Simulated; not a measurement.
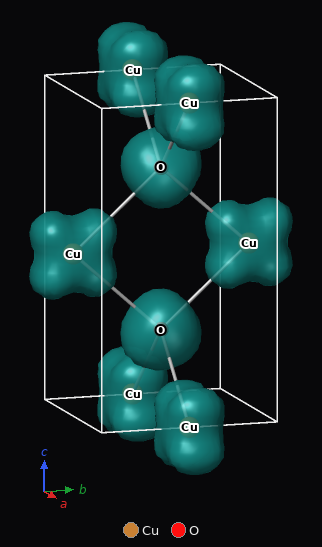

Figure. CuO. Isosurfaces of the spin density (up minus down) at +0.1 (teal) and −0.1 e/Å³ (pink), seen slightly off an axis. Sticks mark near contacts.

Space group Cccm; a cell that goes back to a database of computed crystals (as listed there, or changed since), not necessarily the ambient phase; spin-polarised.

These are results of DFT r2SCAN, scalar-relativistic, plane waves, PAW, not measurements.

Where is the spin, and how is it ordered?

Answer. The largest spin moments sit on Cu: +0.6 μB (×2); O: +0.3 μB (×2) in one cell of 4 atoms: parallel moments (a ferromagnetic arrangement) in this solution. The cell of the calculation (4 atoms) carries 1.9 μB of net spin moment. Only one sign reaches the isovalue.
